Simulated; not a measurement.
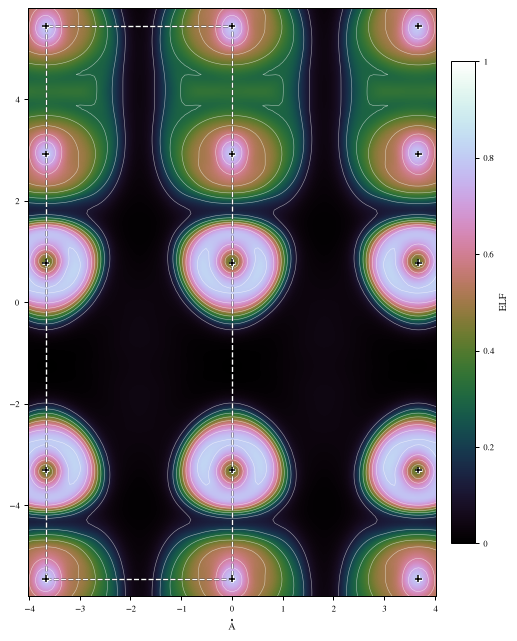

The ELF on a plane through atoms (crosses mark nuclei in the plane).

All numbers below come from DFT, PBEsol, PAW with the program's default frozen-core files, scalar-relativistic; relaxation of cell and atoms.

Candidates:
A. MgSe, a = 4.22 Å, b = 4.22 Å, c = 6.78 Å, α = 90.00°, β = 90.00°, γ = 120.00°. Space group P6₃mc; a structure from a database of computed crystals, not necessarily the ambient phase.
B. HgF, a = 3.67 Å, b = 3.67 Å, c = 10.89 Å, α = 90.00°, β = 90.00°, γ = 90.00°. Space group I4/mmm.
C. Si, a = 5.43 Å, b = 5.43 Å, c = 5.43 Å, α = 90.00°, β = 90.00°, γ = 90.00°. Space group Fd-3m.

Question: Which candidate gave the map?

Answer: Candidate B: HgF on the (100) plane of the conventional cell, which holds Hg and F. Hg–F (2.13 Å): the ELF peaks at about 0.80 in the valence shell of F, 0.6 Å from its nucleus, and drops to about 0.15 between the two atoms: no shared electron pair shows on this line. Hg–Hg (2.53 Å): the ELF is about 0.35 at the midpoint.

Cost: 3 timed runs behind this (PBEsol relaxation; inputs of 2 to 4 atoms) took 5 to 58 s of wall time each, on 1 to 2 threads of Arm Neoverse V2. The hosts were shared, so the times are rough. The program was a development build.
